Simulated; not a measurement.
# Geometry relaxation of WS$_{2}$

- system: WS$_{2}$ (slab, 3 atoms in the cell)
- method: DFT PBE+D3(BJ), scalar-relativistic, plane waves, PAW, no spin polarisation

The structure derives from a Materials Project entry. It belongs to a series of runs on one base structure; here: one layer taken out of the bulk.

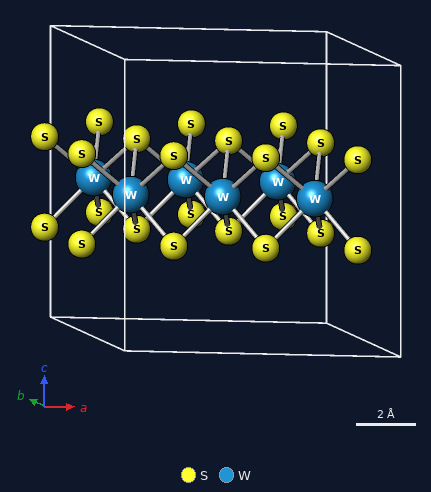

Figure 1. The input geometry (ball-and-stick view of the 3 × 2 repeat of the cell, with the vacuum cut short, seen slightly off an axis; bonded neighbours outside the cell are drawn too). Near neighbours in the crystal (not all of them lie inside the picture): S has 3 W at 2.41 Å; W has 6 S at 2.41 Å.

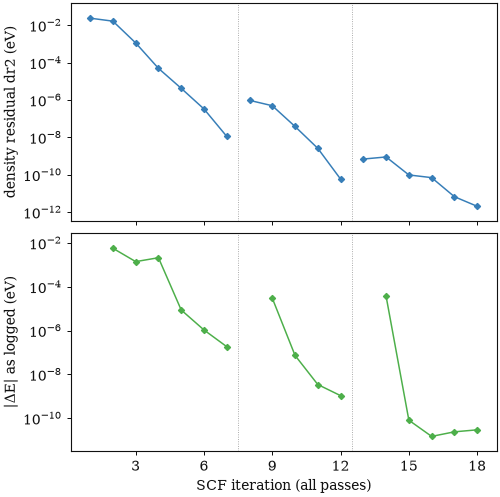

Figure 2. Convergence of the self-consistent field: density residual dr2 and size of the energy change against the SCF iteration. The dotted lines part the SCF passes of the relaxation: geometry steps, rejected trials and re-solves on a re-selected basis. The passes take 7, 5 and 6 iterations.

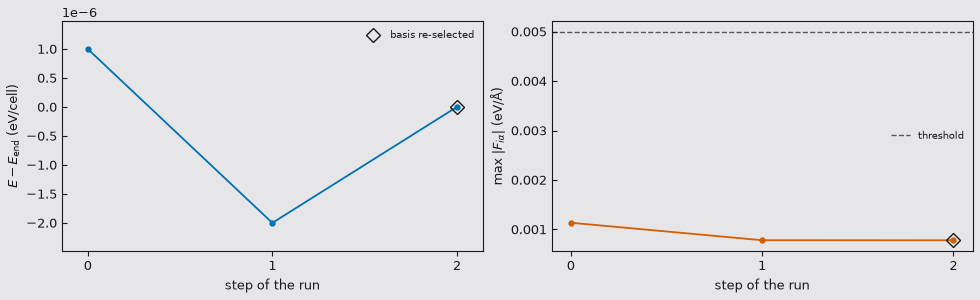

Figure 3. Progress of the relaxation, step by step (the first geometry is step 0 here and step 1 in the log). The atoms keep their places (all moves are under 0.005 Å). The cell stays as it was. After 1 geometry step the energy has fallen by next to nothing (0.0 meV per cell of the calculation). The largest force component goes from 0.0011 to 0.00078 eV/Å. A last SCF at the same geometry on a re-selected plane-wave basis shifts the energy by +0.0 meV per cell of the calculation.

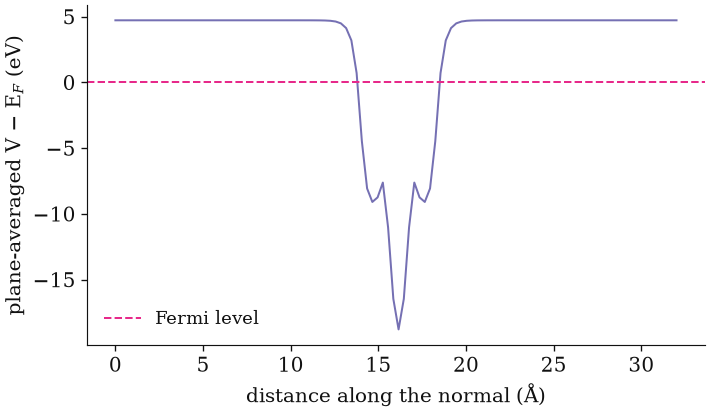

Figure 4. Plane average of the electrostatic potential energy of an electron across the cell, from the Fermi level. The vacuum level lies 4.73 eV above the Fermi level.

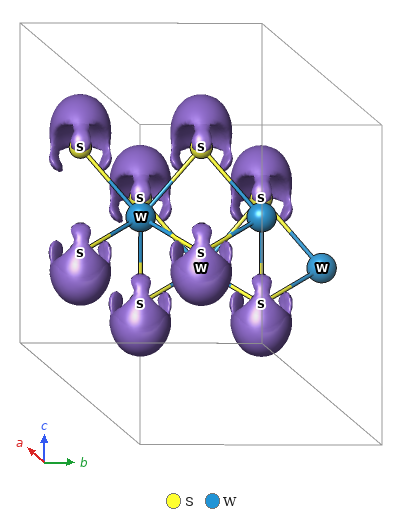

Figure 5. Isosurface of the electron localisation function at 0.85 (purple), seen at an oblique angle. Only the valence region is drawn (cores and ρ < 0.01 e/Å³ removed). Sticks mark near contacts. Counts are for one cell; the picture repeats the cell along the surface.  Values along some short contacts: W–S (2.41 Å): the ELF is about 0.50 at the midpoint. The fields are those of the smooth PAW valence density.

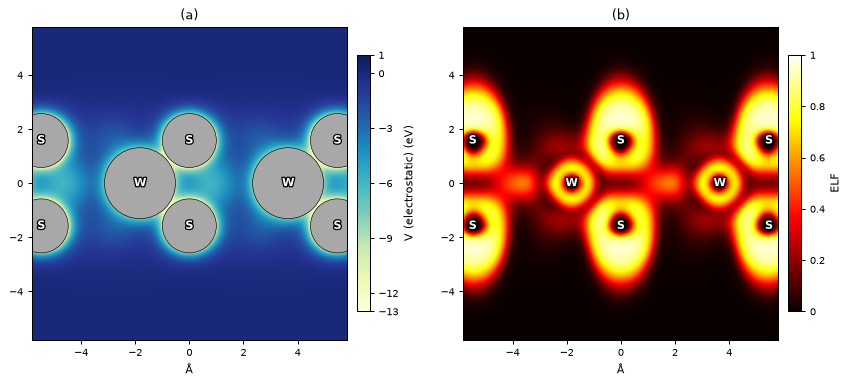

Figure 6. (a) electrostatic potential energy of an electron; (b) electron localisation function on the (110) plane of the calculation cell, a cut from vacuum to vacuum. Grey discs, where drawn, cover atomic cores. The plane passes through S and W nuclei. W–S (2.41 Å): the ELF is about 0.50 at the midpoint. The strong features right at W lie inside the PAW spheres (semicore, d or f shells) and say nothing about bonding.

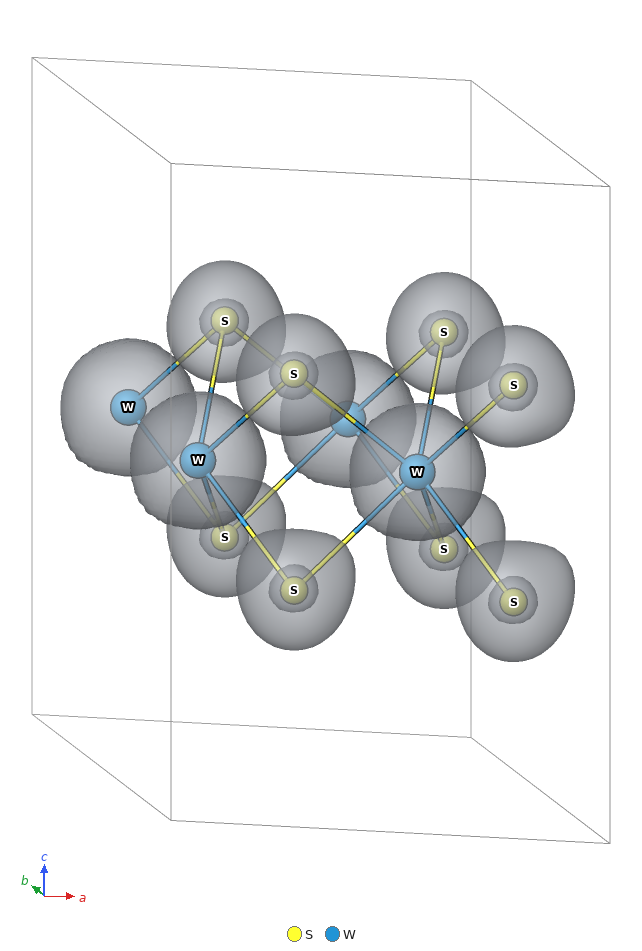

Figure 7. Isosurface of the valence charge density (pseudo) at 0.8 e/Å³ (grey), seen slightly off an axis. Sticks mark near contacts. At this value the density breaks into separate islands; it holds about 55 % of the electrons treated as valence (semicore included). It is pinched off along the W–S (2.41 Å) contacts. On the grid the lowest density along these lines, outside the cores, is 0.63 e/Å³ (W–S, 2.41 Å).

These pictures come from the run below.

**The input**
```yaml
crystal:
  lattice:
    - [3.1597167005, 0.0, 0.0]
    - [-1.5798583503, 2.7363949314, 0.0]
    - [0.0, 0.0, 32.3040145634]
  atoms:
    - { symbol: S, position: [0.6666666667, 0.3333333333, 0.4512133813] }
    - { symbol: W, position: [0.3333333333, 0.6666666667, 0.5] }
    - { symbol: S, position: [0.6666666667, 0.3333333333, 0.5487866187] }
  periodic: [true, true, false]
basis:
  ecutwfc: 420
kpoints:
  mp_grid: { grid: [12, 12, 1] }
hamiltonian:
  xc: pbe
  dispersion: d3bj
scf:
  occupations: { method: gaussian, width: 0.02 }
output:
  forces: true
  stress: true
  eigenvalues: true
  write_density: true
  write_potential: true
  elf: true
  volumetric_format: npy
relax:
  adjacent_minimum: "off"
  f_tol: 0.005
  max_steps: 80
  cell: { stress_2d_tol: 0.02 }
```

Run as:
```bash
dft run input.yaml --threads 1 --pin off --max-ram 3072MiB --backend cpu --events-out ev --progress --plain --runs-dir out
```

**Output**
```
Engine: dft, aarch64-unknown-linux-gnu
Pseudopotentials: kind: paw
Pseudopotential: S, paw, valence charge 6, recommended cutoff 420 eV (normal), S.paw
Pseudopotential: W, paw, valence charge 14, recommended cutoff 420 eV (normal), W.paw
Functional definition: PBE
  parameter kappa = 0.804
  parameter beta = 0.06672455060314922
  exchange = pbe_x(kappa = kappa, mu = beta*pi^2/3)
  correlation = pbe_c(beta = beta)
Crystal: 3 atoms, lattice volume = 279.308 Å³
Basis set: ecut = 420 eV, 5411 PW (Γ), exchange–correlation on 48×48×432 points (8 copies of the dense FFT grid, shifted against one another)
Bands: 17, of which v1, the nominal top of the filled ones, is band 13 counted from 1 (12 counted from 0)
Symmetry: 12 space group operations
Space group: P-6m2 (ITA 187), of the structure as read, at distance tolerance 6.5e-5 Å
k-points: 19 of 144 (time reversal used)
Non-local potential: S, projectors of the file, l = 0: 2, l = 1: 2, l = 2: 2
Non-local potential: W, projectors of the file, l = 0: 3, l = 1: 2, l = 2: 2, l = 3: 1
PAW form: soft (Blöchl's): semilocal exchange-correlation on the pseudo side does not see the compensation charge
PAW one-centre angular grid: S, 110 points (default); XC on 64 Gauss nodes
PAW one-centre angular grid: W, 590 points (default); XC on 64 Gauss nodes
Initial density: superposition of atomic densities (neutral atoms: chi_scale 0, normalization atom), corrected by the library's trained network
Initial wavefunctions: pseudopotential atomic-orbital guess
Functional: x = pbe(κ = 0.804, μ = 0.2195149727645171), c = pbe(β = 0.06672455060314922)
SCF iter   1: F=—  HF=-12192.352068 eV  |F-HF|=—  |Δ(HF+E_count)|=         —  Δρ=2.57e-3  dr2=2.37e-2  ethr=1.77e-3  ⟨swp⟩=16.6  Hψ=3372  notcnv=0
preconditioner: auto → Resta (q_TF=auto, 1.837 Å⁻¹)  ε∞=2.2  [insulator: Δε(μ)=1.921 eV  Ē_g=8.744 eV  σ=0.020 eV  W_gap=1.00  n_scr=18 (ndim 8)  ℏωp=9.4 eV  f_vac=0.780  D(μ)=0.00/eV (n_scr^D=0)  ε∞_Penn≈2.2  vacuum switching on, ρ_ref=5.5e-3 e/Å³]
SCF iter   2: F=—  HF=-12192.357770 eV  |F-HF|=—  |Δ(HF+E_count)|=   5.70e-3  Δρ=1.78e-3  dr2=1.64e-2  ethr=9.13e-5  ⟨swp⟩=4.9  Hψ=1085  notcnv=0
SCF iter   3: F=—  HF=-12192.356374 eV  |F-HF|=—  |Δ(HF+E_count)|=   1.40e-3  Δρ=9.77e-4  dr2=1.12e-3  ethr=6.32e-5  ⟨swp⟩=3.4  Hψ=605  notcnv=0
SCF iter   4: F=—  HF=-12192.358481 eV  |F-HF|=—  |Δ(HF+E_count)|=   2.11e-3  Δρ=1.55e-4  dr2=4.90e-5  ethr=4.32e-6  ⟨swp⟩=3.7  Hψ=867  notcnv=0
SCF iter   5: F=—  HF=-12192.358473 eV  |F-HF|=—  |Δ(HF+E_count)|=   8.66e-6  Δρ=4.18e-5  dr2=4.18e-6  ethr=1.88e-7  ⟨swp⟩=3.3  Hψ=714  notcnv=0
SCF iter   6: F=—  HF=-12192.358474 eV  |F-HF|=—  |Δ(HF+E_count)|=   1.06e-6  Δρ=9.98e-6  dr2=3.29e-7  ethr=1.61e-8  ⟨swp⟩=3.3  Hψ=694  notcnv=0
SCF iter   7: F=-12192.358474 eV  HF=-12192.358474 eV  |F-HF|=1.02e-8  |Δ(HF+E_count)|=   1.83e-7  Δρ=1.65e-6  dr2=1.12e-8  ethr=3.85e-10  ⟨swp⟩=20.9  Hψ=4072  notcnv=0
SCF 1 converged in 7 iterations: F = -12192.358474 eV  dr2 = 1.12e-8
  greatest PAW one-centre occupation: 1.000 electrons in one spin orbital (limit 2), on the W atom at site 1 (counted from 0), in its partial waves of l = 0
relax step   1: F+E_penalty+E_count = -12192.35847398 eV  Δ(F+E_penalty+E_count) = +0.000e0 eV  max|allowed force component| = 1.135e-3 eV/Å  Δτ_max = 0.0000 Å  P = -0.020 N/m  Ω = 279.308 Å³  fix = [c, alpha, beta]  reactions: c -0.000 N/m  (7 SCF iters, dr2 threshold 1.00e-7 eV, accepted)
Crystal: 3 atoms, lattice volume = 279.231 Å³
Initial density: handed on by an earlier stage of this run
Initial wavefunctions: those handed on with the density
iter 1 solved again at ethr=4.43e-9 eV; its pass at ethr=3.10e-3 eV (dr2=1.15e-6 eV) is discarded
SCF iter   1: F=—  HF=-12192.358508 eV  |F-HF|=—  |Δ(HF+E_count)|=         —  Δρ=8.76e-6  dr2=9.50e-7  ethr=4.43e-9  ⟨swp⟩=4.5  Hψ=3205  notcnv=0
preconditioner: auto → Resta (q_TF=auto, 1.837 Å⁻¹)  ε∞=2.2  [insulator: Δε(μ)=1.921 eV  Ē_g=8.773 eV  σ=0.020 eV  W_gap=1.00  n_scr=18 (ndim 8)  ℏωp=9.4 eV  f_vac=0.781  D(μ)=0.00/eV (n_scr^D=0)  ε∞_Penn≈2.2  vacuum switching on, ρ_ref=5.6e-3 e/Å³]
SCF iter   2: F=—  HF=-12192.358477 eV  |F-HF|=—  |Δ(HF+E_count)|=   3.01e-5  Δρ=8.46e-6  dr2=4.91e-7  ethr=3.66e-9  ⟨swp⟩=2.8  Hψ=495  notcnv=0
SCF iter   3: F=—  HF=-12192.358477 eV  |F-HF|=—  |Δ(HF+E_count)|=   7.30e-8  Δρ=2.55e-6  dr2=3.80e-8  ethr=1.89e-9  ⟨swp⟩=2.9  Hψ=539  notcnv=0
SCF iter   4: F=—  HF=-12192.358477 eV  |F-HF|=—  |Δ(HF+E_count)|=   3.41e-9  Δρ=1.00e-6  dr2=2.57e-9  ethr=1.46e-10  ⟨swp⟩=3.3  Hψ=598  notcnv=0
SCF iter   5: F=-12192.358477 eV  HF=-12192.358477 eV  |F-HF|=2.47e-10  |Δ(HF+E_count)|=   1.06e-9  Δρ=1.32e-7  dr2=5.83e-11  ethr=2.32e-12  ⟨swp⟩=13.8  Hψ=2949  notcnv=0
SCF 2 converged in 5 iterations: F = -12192.358477 eV  dr2 = 5.83e-11
relax step   2: F+E_penalty+E_count = -12192.35847741 eV  Δ(F+E_penalty+E_count) = -3.437e-6 eV  max|allowed force component| = 7.807e-4 eV/Å  Δτ_max = 0.0001 Å  P = +0.005 N/m  Ω = 279.231 Å³  energy of the carried Pulay correction = +2.599e-6 eV  fix = [c, alpha, beta]  reactions: c +0.000 N/m  (5 SCF iters, dr2 threshold 6.03e-10 eV, accepted)
Initial wavefunctions: pseudopotential atomic-orbital guess (no wavefunctions were taken with the density)
iter 1 solved again at ethr=1.81e-7 eV; its pass at ethr=3.10e-3 eV (dr2=4.69e-5 eV) is discarded
SCF iter   1: F=—  HF=-12192.358511 eV  |F-HF|=—  |Δ(HF+E_count)|=         —  Δρ=5.92e-7  dr2=6.88e-10  ethr=1.81e-7  ⟨swp⟩=6.7  Hψ=5056  notcnv=0
eigensolver tolerance schedule: the retry pair's looser diagonalisation over-reported the residual by 68173.97 of it (diagonalisation noise at an unbounded share of the residual, at the tolerance the schedule requests for it); recorded, not acted on — ethr = c·dr2/N_el stays at c = 1.0e-1
preconditioner: auto → Resta (q_TF=auto, 1.837 Å⁻¹)  ε∞=2.2  [insulator: Δε(μ)=1.921 eV  Ē_g=8.774 eV  σ=0.020 eV  W_gap=1.00  n_scr=18 (ndim 8)  ℏωp=9.4 eV  f_vac=0.781  D(μ)=0.00/eV (n_scr^D=0)  ε∞_Penn≈2.2  vacuum switching on, ρ_ref=5.6e-3 e/Å³]
SCF iter   2: F=—  HF=-12192.358475 eV  |F-HF|=—  |Δ(HF+E_count)|=   3.65e-5  Δρ=3.99e-7  dr2=8.90e-10  ethr=2.65e-12  ⟨swp⟩=7.8  Hψ=1627  notcnv=0
SCF iter   3: F=—  HF=-12192.358475 eV  |F-HF|=—  |Δ(HF+E_count)|=  8.00e-11  Δρ=2.64e-7  dr2=9.71e-11  ethr=2.65e-12  ⟨swp⟩=2.3  Hψ=444  notcnv=0
SCF iter   4: F=—  HF=-12192.358475 eV  |F-HF|=—  |Δ(HF+E_count)|=  1.46e-11  Δρ=1.85e-7  dr2=6.97e-11  ethr=1.00e-12  ⟨swp⟩=1.7  Hψ=380  notcnv=0
SCF iter   5: F=—  HF=-12192.358475 eV  |F-HF|=—  |Δ(HF+E_count)|=  2.36e-11  Δρ=4.87e-8  dr2=6.66e-12  ethr=1.00e-12  ⟨swp⟩=3.0  Hψ=537  notcnv=0
SCF iter   6: F=-12192.358475 eV  HF=-12192.358475 eV  |F-HF|=4.37e-11  |Δ(HF+E_count)|=  2.91e-11  Δρ=3.38e-8  dr2=2.04e-12  ethr=1.00e-12  ⟨swp⟩=12.3  Hψ=2439  notcnv=0
SCF 3 converged in 6 iterations: F = -12192.358475 eV  dr2 = 2.04e-12
relax step   3: F+E_penalty+E_count = -12192.35847498 eV  Δ(F+E_penalty+E_count) = +2.431e-6 eV  max|allowed force component| = 7.798e-4 eV/Å  Δτ_max = 0.0000 Å  P = +0.005 N/m  Ω = 279.231 Å³  fix = [c, alpha, beta]  reactions: c +0.000 N/m  stress off target by 5.47e-3 N/m on what of the cell is left free  SCF on the basis re-selected at this cell (its energy is not comparable with the rows above)  (6 SCF iters)
basis re-selected at this cell: Δ(F+E_penalty+E_count) = +2.431e-6 eV, ΔP = -0.000 N/m vs the last step (what re-selecting the basis moved, of the pressure what is left beyond the Pulay correction that the steps carried, after the strain that the cell walked since its last selection, with what the two solves' SCF thresholds leave and, on support functions, any second-order correction that the steps lacked; it is no measure of the basis error at this ecutwfc). This SCF's stress stands 5.47e-3 N/m from its target on what of the cell is left free (relax.cell.stress_2d_tol is 2.00e-2 N/m) and its largest allowed force component is 7.80e-4 eV/Å (relax.f_tol is 5.00e-3 eV/Å): within both
SCF converged after 6 iterations
Free energy (F): -12192.358475 eV
Harris-Foulkes:  -12192.358475 eV  (|F-HF|=4.37e-11)
Internal energy: -12192.358475 eV  (E = F + TS)
E sigma→0 (E₀):  -12192.358475 eV
Fermi energy:    -4.725906 eV
--- Per-component energies (eV) ---
  E_band       = -622.081363
  E_kinetic    = 666.305281
  E_local      = -48548.435498  (includes V_loc(G=0)·N_el)
  E_nonlocal   = 57.290724
  E_hartree    = 23876.405753
  E_xc         = -462.122543
  E_vxc        = -414.961555  (∫ρ·V_xc dr)
  E_paw        = -9763.128046  (= ΣΔE_a)
  E_vpaw       = -135.091843  (= ΣTr[D̂ρ^β])
  E_aug_tail   = -0.000062  (compensation charges beyond the density's cutoff)
  E_ewald      = 21982.255597
  E_disp       = -0.929680  (pairwise vdW)
  E_smearing   = -0.000000  (= −TS)
  E_closure    = -0.000000  (closes the sum)
  Σ components = -12192.358475   (vs F -12192.358475, Δ=0.00e0)
--- Forces (eV/Å), atoms counted from 1 ---
  atom   1  S      0.00000000    -0.00000000     0.00077982
  atom   2  W      0.00000000     0.00000000     0.00000000
  atom   3  S      0.00000000    -0.00000000    -0.00077982
  max |Σ_I F_I| component: 1.39e-17 eV/Å
--- 2D stress c σ (N/m, compression-positive) ---
        0.005472      -0.000000       0.000000
       -0.000000       0.005472       0.000000
        0.000000       0.000000       0.000000
  P = ½ c Tr σ = 0.0055 N/m
--- Band table (eV; the first three rows and the last of 19) ---
  k-point 0: bands = ["-79.6161", "-43.9109", "-43.7330", "-43.7330", "-20.5165", "-18.8833", "-12.1072", "-8.5004", "-8.5004", "-7.8803", "-7.2527", "-7.2527", "-5.8195", "-2.7464", "-2.7464", "-2.6147", "-2.6147"]
  k-point 1: bands = ["-79.6148", "-43.9065", "-43.7577", "-43.7387", "-20.3991", "-18.8394", "-11.9662", "-8.8046", "-8.3850", "-8.2502", "-7.4375", "-7.0915", "-5.8686", "-2.9120", "-2.8490", "-2.7189", "-2.5302"]
  k-point 2: bands = ["-79.6114", "-43.8943", "-43.8246", "-43.7543", "-20.0644", "-18.7146", "-11.5868", "-9.5078", "-8.8917", "-8.0674", "-7.8675", "-7.1089", "-6.1105", "-3.3441", "-2.9421", "-2.8377", "-2.0370"]
  k-point 18: bands = ["-79.5951", "-44.0006", "-43.9658", "-43.8357", "-17.9973", "-17.9264", "-11.5108", "-11.0867", "-10.2139", "-9.5817", "-8.9744", "-8.1158", "-5.6863", "-3.7656", "-2.3941", "-1.6155", "-0.0470"]
--- Relaxed structure (2 steps of the walk, 2 accepted, 1 SCFs on fresh bases) ---
  F+E_penalty+E_count = -12192.35847498 eV   max|allowed force component| = 7.798e-4 eV/Å   (the final SCF, on the basis selected at the relaxed cell)
  cell:  # Å, volume = 279.2313 Å³
    - [3.1592828452087773, 2.8863511250281668e-11, 0.0]
    - [-1.5796414226293856, 2.73601920167675, 0.0]
    - [0.0, 0.0, 32.3040145634]
  atoms:
    - { symbol: S, position: [0.6666666666666665, 0.3333333333333333, 0.45120909842941537] }
    - { symbol: W, position: [0.33333333333333337, 0.6666666666666667, 0.5] }
    - { symbol: S, position: [0.6666666666666665, 0.3333333333333333, 0.5487909015705846] }
```

**Trajectory as extended XYZ (Å, eV, eV/Å), 3 frames, from step=1 to step=3**
```
3
Lattice="3.1597 0.0000 0.0000 -1.5799 2.7364 0.0000 0.0000 0.0000 32.3040" Properties=species:S:1:pos:R:3:forces:R:3 step=1 energy=-12192.35847
S     1.5799    0.9121   14.5760    0.0000   0.0000   0.0011
W     0.0000    1.8243   16.1520    0.0000   0.0000   0.0000
S     1.5799    0.9121   17.7280    0.0000   0.0000  -0.0011
3
Lattice="3.1593 0.0000 0.0000 -1.5796 2.7360 0.0000 0.0000 0.0000 32.3040" Properties=species:S:1:pos:R:3:forces:R:3 step=2 energy=-12192.35848
S     1.5796    0.9120   14.5759    0.0000   0.0000   0.0008
W     0.0000    1.8240   16.1520    0.0000   0.0000   0.0000
S     1.5796    0.9120   17.7281    0.0000   0.0000  -0.0008
3
Lattice="3.1593 0.0000 0.0000 -1.5796 2.7360 0.0000 0.0000 0.0000 32.3040" Properties=species:S:1:pos:R:3:forces:R:3 step=3 energy=-12192.35848
S     1.5796    0.9120   14.5759    0.0000   0.0000   0.0008
W     0.0000    1.8240   16.1520    0.0000   0.0000   0.0000
S     1.5796    0.9120   17.7281    0.0000   0.0000  -0.0008
```

**Results in brief**

```csv
quantity,value
outcome,converged
electrons treated,26
free energy,−12192.3585 eV
"vacuum level above the Fermi level, top face",4.73 eV
"vacuum level above the Fermi level, bottom face",4.73 eV
Fermi energy,−4.726 eV
gap on the k-point mesh,1.92 eV
final volume,279.23 Å³
vacuum level above the Fermi level (upper face),4.73 eV
largest force (length of the vector) at the end,0.001 eV/Å
hardware,"1 thread of an Arm (aarch64) CPU, shared host"
wall time,44 s
peak memory,0.46 GiB
```

**Remarks**

Spin–orbit coupling is left out, which matters for W.
